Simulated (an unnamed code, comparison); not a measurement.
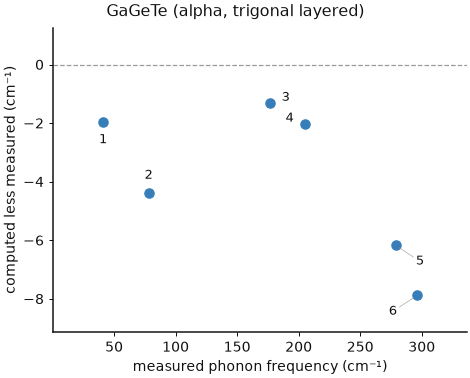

Plotted: comparison of calculated and measured values of the phonon frequency for GaGeTe (alpha, trigonal layered), space group R-3m (No. 166). The deviations are plotted against the measured values. Points: 1 = Eg no.1; 2 = A1g no.1; 3 = Eg no.2; 4 = A1g no.2; 5 = Eg no.3; 6 = A1g no.3.

Cell as given: a = 12.233 Å, b = 12.233 Å, c = 12.233 Å, α = 19.16°, β = 19.16°, γ = 19.16°; 6 atoms.

How it was computed, with the unnamed code: density functional and related methods for the ideal system with static nuclei, beside a published experiment.

- measurement temperature: 300 K
- method: PBEsol
- wave cutoff: 420 eV
- k mesh: 12x12x12

The measurement: bulk crystal.

Where a cell is printed it is the start; the values come from the cell relaxed at the level named.

### How well does the calculation follow the measurement?

The mean deviation, computed less measured, is −4.0 cm⁻¹ and the mean absolute deviation 4.0 cm⁻¹; every computed value is too low.

### Which value is missed most?

The largest miss is that of A1g no.3: 288.1 computed against 296.0 cm⁻¹ measured.

Notes kept with the whole set of runs made for this paper; some concern runs or levels that aren't shown here:
- Warning in the output of r2SCAN+D3(BJ) probe on 6×6×6, r2SCAN+D3(BJ) relax on 12×12×12, r2SCAN+D3(BJ) tight on 12×12×12: Warning: the engine holds no damping parameters fitted to this dispersion correction and functional, so the run takes those fitted to r2scan beside the three-body term, which d3bj leaves out (hamiltonian.dispersion, under Limitations)
- The r2SCAN run 'phonons' ended as refused.
- The r2SCAN+D3(BJ) run 'phonons' ended as refused.
- Cells, moduli and phonons were computed without spin-orbit coupling.
- The runs used are flagged as follows: the dispersion damping is borrowed from a related functional (r2SCAN+D3(BJ) probe on 6×6×6, r2SCAN+D3(BJ) relax on 12×12×12, r2SCAN+D3(BJ) tight on 12×12×12).
- The levels differ in their occupations: smearing of 0.1 eV for LDA; smearing of 0.01 eV for PBEsol; fixed occupations for r2SCAN+D3(BJ), r2SCAN.
- Plain PBE (with or without D3, U or spin-orbit coupling) is not among the levels shown.

Cost: 11 of the runs behind this (unnamed code) took 8 s to 70 min of wall time each (median 3.3 min), on 2 to 4 threads of various AMD EPYC, Arm Neoverse and Intel Xeon processors. Among them: r2SCAN+D3(BJ) single point (6 atoms), 8 s on 4 threads; r2SCAN single point (6 atoms), 9.8 s on 4 threads; PBEsol cell relaxation (6 atoms), 94 s on 4 threads; r2SCAN cell relaxation (2 runs, 6 atoms), 3.9 to 4.1 min each on 4 threads; LDA cell relaxation (2 runs, 6 atoms), 3.3 to 6.9 min each on 2 threads; PBEsol phonon run, 70 min on 4 threads. The times give a sense of scale, and aren't a controlled comparison. The hosts were shared, and the unnamed code was a development build.
